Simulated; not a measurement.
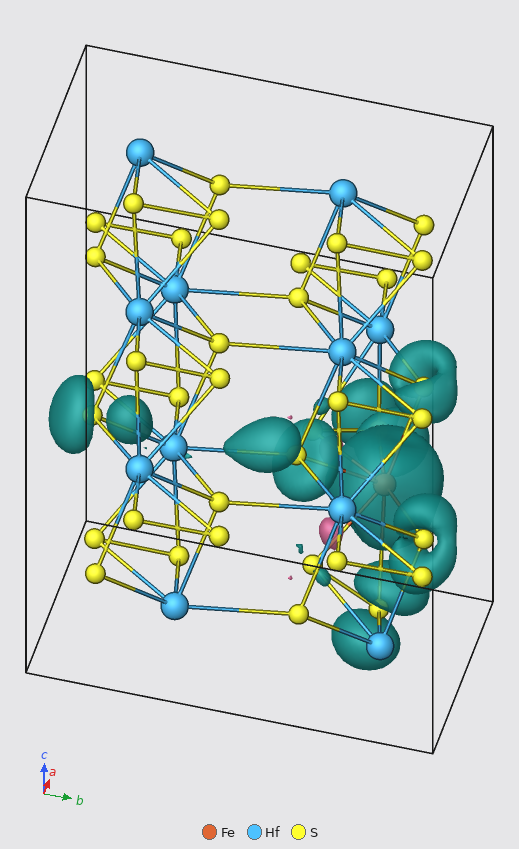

*Hf11FeS36 (cell with a defect). Isosurfaces of the magnetisation density (up minus down) at +0.015 (teal) and −0.015 e/Å³ (pink), seen at an oblique angle. Sticks mark near contacts.*

Spin-polarised.

Method: DFT PBEsol, scalar-relativistic, plane waves, PAW.

### Describe the spin distribution.

The largest spin moments sit on Fe: +2.9 μB in one cell of 48 atoms, with smaller moments on other sites: S (up to +0.09 μB): a single local moment. The cell of the calculation (48 atoms) carries 4.0 μB of net spin moment.

The PBEsol relaxation behind this took 34 min (wall time) on 4 threads of Intel Xeon at 2.5 GHz (Skylake/Cascade Lake). Shared host; development build.
